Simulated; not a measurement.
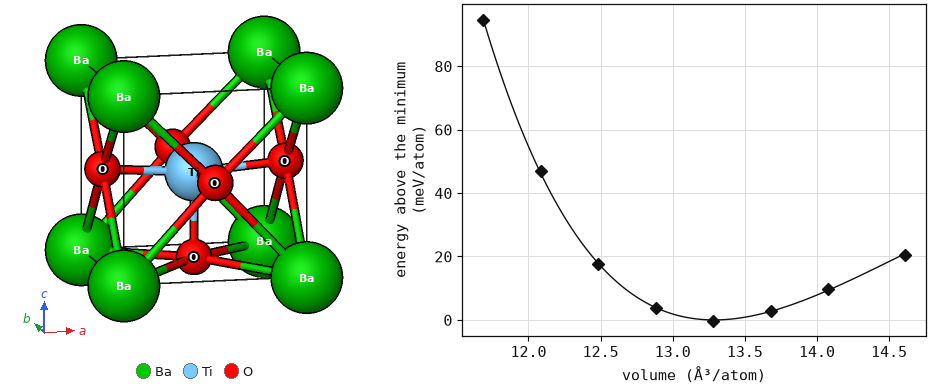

The picture above shows the energy above the minimum against volume for BaTiO₃, space group P4mm (No. 99). The conventional cell is drawn beside the plot.

Starting cell:
```cif
data_structure
_symmetry_space_group_name_H-M 'P 1'
_symmetry_Int_Tables_number 1
_cell_length_a 4.0112
_cell_length_b 4.0112
_cell_length_c 4.1268
_cell_angle_alpha 90.000
_cell_angle_beta 90.000
_cell_angle_gamma 90.000
_cell_volume 66.40
loop_
_atom_site_label
_atom_site_type_symbol
_atom_site_fract_x
_atom_site_fract_y
_atom_site_fract_z
_atom_site_occupancy
Ba1 Ba 0.00000 0.00000 0.99551 1
Ti1 Ti 0.50000 0.50000 0.48120 1
O1 O 0.50000 0.50000 0.03153 1
O2 O 0.50000 0.00000 0.51738 1
O3 O 0.00000 0.50000 0.51738 1
```

Computed with an electronic-structure code: third-order Birch-Murnaghan fit to density functional energies at scaled volumes of the given relaxed cell, shape and atoms relaxed at each volume (as far as symmetry leaves them free); energies count from the fitted minimum; plane waves with PAW datasets, Γ-centred k mesh. Level: PBE+U, no spin polarisation. Hubbard U_eff: Ti d 4 eV.

- wave cutoff: 420 eV
- k mesh: 8×8×8
- occupations: Gaussian
- smearing width: 0.02 eV

From this curve and the settings, what does the calculation give for the pressure and gap on the k mesh at the same points?

The pressure goes from 23.38 GPa at volume 11.686 Å³/atom to −3.17 GPa at 14.608 Å³/atom, not monotonically, with a low of −3.30 GPa at 14.077 Å³/atom, and changes sign near 13.28 Å³/atom. The gap on the k mesh stays open and runs from 2.500 eV at volume 11.686 Å³/atom to 2.354 eV at 14.608 Å³/atom, with its least value, 2.265 eV, at 13.678 Å³/atom.

| volume (Å³/atom) | pressure (GPa) | gap on the k mesh (eV) |
| --- | --- | --- |
| 11.686 | 23.38 | 2.500 |
| 12.085 | 15.25 | 2.417 |
| 12.483 | 8.38 | 2.333 |
| 12.881 | 3.38 | 2.286 |
| 13.280 | 0.02 | 2.270 |
| 13.678 | −2.24 | 2.265 |
| 14.077 | −3.30 | 2.285 |
| 14.608 | −3.17 | 2.354 |

Limits of the calculation: pressure derivative unusual.

Wall time of the runs with 5 atoms in the input, where recorded: PBE+U fixed-volume relaxation (7 runs), 16 to 98 s each; PBE+U cell relaxation, 93 s. They ran on 2 threads of Intel Xeon Platinum 8375C (Ice Lake). Launch command: `dft run input.yaml --threads 2 --pin off --max-ram 5120MiB --backend cpu --events-out ev --progress --plain --runs-dir out`. The times give a sense of scale, and aren't a controlled comparison. The hosts were shared with other jobs. The program was a development build.
